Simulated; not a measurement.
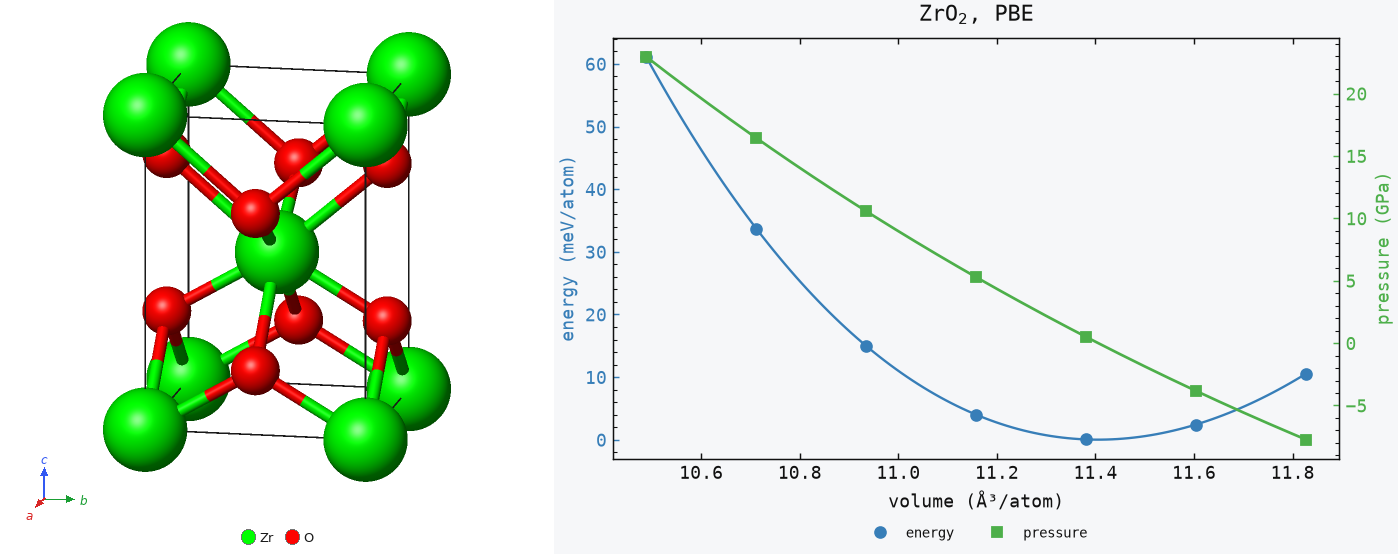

Computed with an electronic-structure code: plane-wave DFT, no spin polarisation; energies at scaled volumes of the given cell, shape and fractions fixed, counted from the fit's minimum, third-order Birch-Murnaghan fit. Level: PBE.

- k mesh: 7×7×5
- occupations: Fermi–Dirac
- smearing width: 0.05 eV
- potentials: built-in PAW large core
- wave cutoff: 420 eV
- density cutoff: 1680 eV

Starting cell:
```yaml
crystal:
  lattice:
    - [3.59610, 0.00000, 0.00000]
    - [0.00000, 3.59610, 0.00000]
    - [0.00000, 0.00000, 5.17700]
  atoms:
    - { symbol: Zr, position: [0.50000, 0.50000, 0.50000] }
    - { symbol: Zr, position: [0.00000, 0.00000, 0.00000] }
    - { symbol: O, position: [0.50000, 0.00000, 0.79700] }
    - { symbol: O, position: [0.50000, 0.00000, 0.29700] }
    - { symbol: O, position: [0.00000, 0.50000, 0.70300] }
    - { symbol: O, position: [0.00000, 0.50000, 0.20300] }
```

Energy and pressure against volume for ZrO₂, space group P4_2/nmc (No. 137). The conventional cell is drawn beside the plot.

A third-order Birch–Murnaghan fit gives V0 = 11.40 Å³/atom, B0 = 230 GPa and B′ = 4.2. The energy is 61.13 meV/atom at volume 10.49 Å³/atom and 10.53 meV/atom at 11.83 Å³/atom; the lowest computed point is at volume 11.38 Å³/atom (0.04 meV/atom). The pressure falls from 22.95 GPa at volume 10.49 Å³/atom to −7.74 GPa at 11.83 Å³/atom, and changes sign near 11.41 Å³/atom.

Note: the atomic fractions, and in a volume scan the shape, are frozen while scaling, which makes layered, chain and framework solids too stiff.

The PBE equation of state behind this (6 atoms in its input) took 14 s (wall time) on 2 threads of AMD EPYC 7R43 (Zen 3). The host was shared, and the program was a development build.
